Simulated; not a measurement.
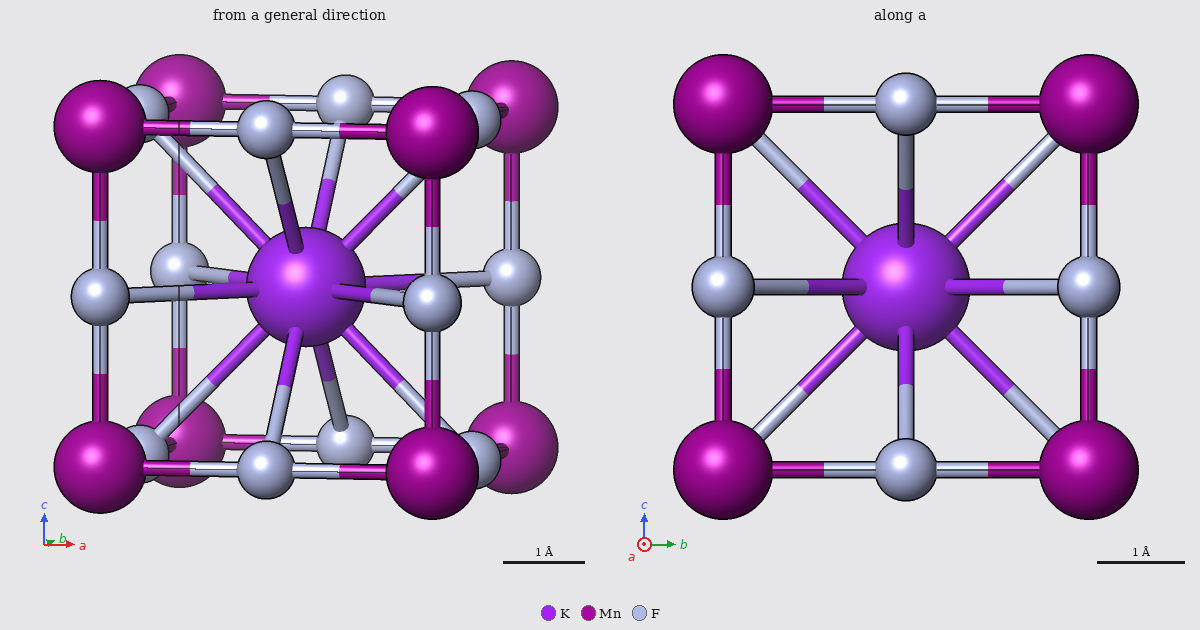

We look at a ball-and-stick model of the crystal from a general direction and along the a axis. The parallelepiped is the conventional unit cell.

Lattice: a = 4.237 Å, b = 4.237 Å, c = 4.237 Å, α = 90.00°, β = 90.00°, γ = 90.00°.

Treated as bonds: F–K up to 3.38 Å, F–Mn up to 2.55 Å (cut-off distances).

**Formula?**

KMnF3. The cell holds 1 K, 1 Mn, 3 F, counting shared atoms by their share.

**Identify the structure type.**

Cubic perovskite.

**What is the coordination of K?**

Each K has twelve F in a cuboctahedral arrangement at about 3.0 Å.

**Does the bonding give isolated units, chains, sheets or a framework?**

The bonds build a three-dimensional framework.

It goes back to a measured structure from the Crystallography Open Database. What is shown is the relaxed result from DFT PBE, scalar-relativistic, plane waves, PAW.

Run time: the PBE cell relaxation behind this (10 atoms in its input) took 78 s (wall time) on one thread of Arm Neoverse V2, with a peak memory of 0.63 GiB. The host was shared, and the program was a development build.
